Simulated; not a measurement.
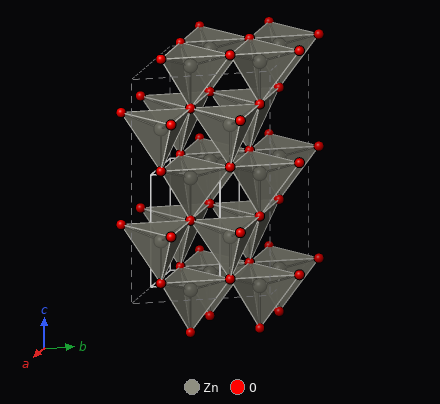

Polyhedra are drawn about Zn (bonds: O–Zn below 2.3 Å); other atoms are plain spheres.

The compound is ZnO (space group P6_3mc, No. 186), taken as the input geometry of an electronic-structure calculation (not necessarily at equilibrium).

### What figure surrounds each Zn atom, and what does it share with the other drawn polyhedra?

Zn: ZnO4 tetrahedron, sharing corners with twelve neighbours.

### What is the connectivity of the polyhedra: isolated, groups, chains, layers or framework?

They form a three-dimensional framework of corner-sharing tetrahedra.

### How far apart are the centres of linked polyhedra?

Centre to centre across a shared corner: 3.25 to 3.28 Å.

Timing: a run of the PBE single point behind this took 2.2 s of wall time on 4 threads of Intel Xeon 6975P-C (Granite Rapids). Shared host; development build.
